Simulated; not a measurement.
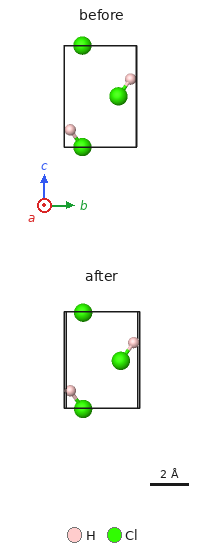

The structure of solid HCl (built on the measured structure type) before (top) and after (bottom) a relaxation, at one scale.

A ball-and-stick model of the cell of the calculation, seen along the a axis.

Level of theory: DFT, PBE-D3(BJ), plane waves, PAW. Set-up: plane-wave cutoff 420 eV; k-point mesh 6 × 6 × 4; occupations fermi dirac; smearing width 0.02 eV; no spin polarisation; cell and atoms relaxed; force threshold 0.005 eV/Å.

Describe what moved and what it gained.

Answer. The energy falls by 30.3 meV per atom in 9 accepted moves (11 points after the start). The largest force component goes from 1.3 to 0.00035 eV/Å. The pressure goes from 2.80 to −0.01 GPa. The line search rejected the trial step at point 9 of the run, counted from 0. At 1 point the geometry stayed and the basis and grid were re-selected for the new cell (energy shift of less than 0.05 meV per atom at most each time). The largest moves relative to the cell, 0.14 Å, are those of H atoms. By element the largest moves are H 0.14 Å, Cl 0.09 Å. Cell: a = b 3.856 → 3.935 Å (+2.1 %), c 5.373 → 5.101 Å (−5.1 %), γ 81.9° → 78.8°. Volume −2.0 %. Some distances before and after: Cl–H 1.250 → 1.322 Å. The space group stays Cmc2_1 (No. 36).

The PBE-D3(BJ) relaxation behind this (4 atoms in its input) needed 23 s (wall time) on 2 threads of Arm Neoverse V1. The command was `dft run input.yaml --threads 2 --pin off --max-ram 2211MiB --backend cpu --events-out ev --progress --plain --runs-dir out`. The host was shared, and the program was a development build.
